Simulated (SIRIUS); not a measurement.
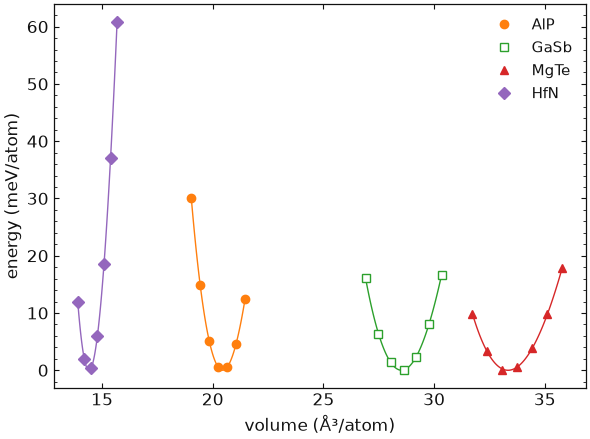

The plot gives the computed energy against volume, with one curve for each compound, for AlP, GaSb, HfN and MgTe (all in space group F-43m (No. 216)).

Method: all-electron LAPW DFT, no spin polarisation; energies at scaled volumes of the given cell, shape and fractions fixed, counted from the fit's minimum, third-order Birch-Murnaghan fit (SIRIUS 7.12.0). Level: PBEsol.

```
       setting                 value
   occupations           Fermi–Dirac
smearing width               0.05 eV
    potentials  all electron FP LAPW
```

Settings that differ: AlP: k mesh 8×8×8; GaSb: k mesh 8×8×8; MgTe: k mesh 7×7×7; HfN: k mesh 9×9×9.

Tabulate the plotted points.

AlP:
```
volume (Å³/atom)  energy (meV/atom)
           19.03              30.11
           19.44              14.84
           19.84               5.15
           20.25               0.55
           20.65               0.52
           21.06               4.64
           21.46              12.41
```

GaSb:
```
volume (Å³/atom)  energy (meV/atom)
           26.91              16.06
           27.48               6.41
           28.05               1.40
           28.62               0.05
           29.20               2.37
           29.77               8.03
           30.34              16.71
```

MgTe:
```
volume (Å³/atom)  energy (meV/atom)
           31.74               9.78
           32.41               3.29
           33.09               0.11
           33.76               0.61
           34.44               3.83
           35.11               9.77
           35.79              17.79
```

HfN:
```
volume (Å³/atom)  energy (meV/atom)
           13.91              11.88
           14.20               1.97
           14.50               0.37
           14.79               6.04
           15.09              18.51
           15.38              37.05
           15.68              60.85
```

Timing: 4 timed runs behind this (PBEsol equation of state; inputs of 2 atoms) took 3.5 to 17 min of wall time each, on one thread of various Arm Neoverse and Intel Xeon processors. The hosts were shared with other jobs.
